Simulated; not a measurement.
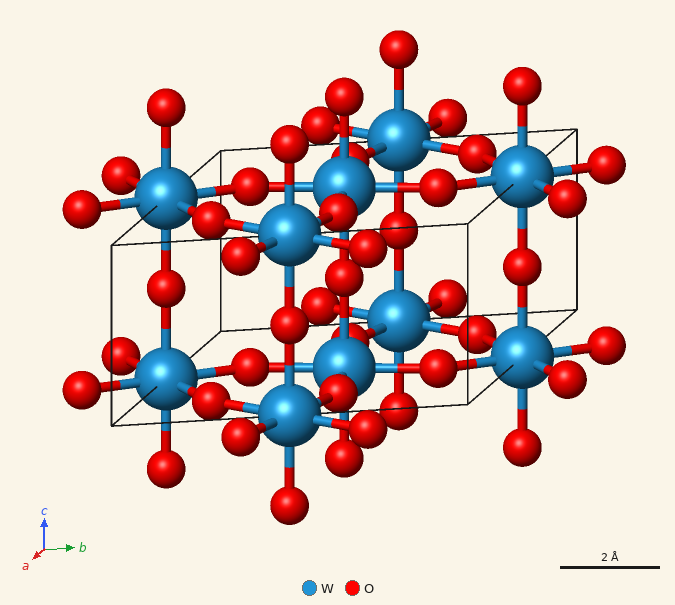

The crystal in a ball-and-stick representation, seen slightly off an axis. Thin lines show the conventional unit cell, with boundary atoms drawn in all their periodic places. The first bonded neighbours in the surrounding cells are also shown.

WO$_{3}$, space group P6/mmm (No. 191), a = 7.382 Å, b = 7.382 Å, c = 3.797 Å, α = 90.00°, β = 90.00°, γ = 120.00°. The structure comes from a structure as deposited in the Crystallography Open Database. Earlier steps of the study may have refined or changed the cell and positions. It was the input of a calculation with the program.

This one geometry was computed with an electronic-structure code (DFT, plane waves, PAW) at six levels of theory: PBE with spin-orbit coupling, PBE, r2SCAN, dielectric-dependent PBE0 (fraction 1/eps_inf of PBE), r2SCANh and PBE0. It was relaxed beforehand with r2SCAN.

**Which level gives the highest pressure at this volume, and what does that say about its equilibrium volume?**

Highest: PBE with spin-orbit coupling (4.9 GPa) and PBE (5.1 GPa), which points to the largest equilibrium volume. Lowest, with the smallest volume: r2SCANh (-2.3 GPa) and PBE0 (-2.7 GPa). Levels within 0.5 GPa of each other can't be told apart.

**How does the band gap change with the level of theory?**

PBE with spin-orbit coupling: a gap of 0.62 eV, indirect; PBE: a gap of 0.69 eV, indirect; r2SCAN: a gap of 0.97 eV, indirect; dielectric-dependent PBE0 (fraction 1/eps_inf of PBE): a gap of 1.59 eV, indirect; r2SCANh: a gap of 1.63 eV, indirect; PBE0: a gap of 2.46 eV, indirect.

**Collect the results in a table.**

| level | cutoff (eV) | k-mesh of the run's cell | gap (eV) | pressure (GPa) |
| --- | --- | --- | --- | --- |
| PBE with spin-orbit coupling | 420 | 6×6×6 | 0.62 | 4.9 |
| PBE | 420 | 6×6×6 | 0.69 | 5.1 |
| r2SCAN | 500 | 6×6×6 | 0.97 | 0.0 |
| dielectric-dependent PBE0 (fraction 1/eps_inf of PBE) | 420 | 3×3×4 | 1.59 | 0.9 |
| r2SCANh | 500 | 3×3×4 | 1.63 | -2.3 |
| PBE0 | 420 | 3×3×4 | 2.46 | -2.7 |

Gaps are taken on the k-mesh or band path of each run.

Run times: 6 timed runs behind this (inputs of 12 atoms) took 22 s to 9.2 min of wall time each (median 2.4 min), on 4 threads of Arm Neoverse N1. For example: PBE band structure, 22 s; r2SCAN single point, 22 s; PBE0 single point, 2.9 min; r2SCANh single point, 3.6 min. Launch command: `dft run input.yaml --threads 4 --pin off --max-ram 7372MiB --backend cpu --events-out ev --progress --plain --runs-dir out`. This isn't a like-for-like benchmark. The hosts were shared, and the program was a development build.
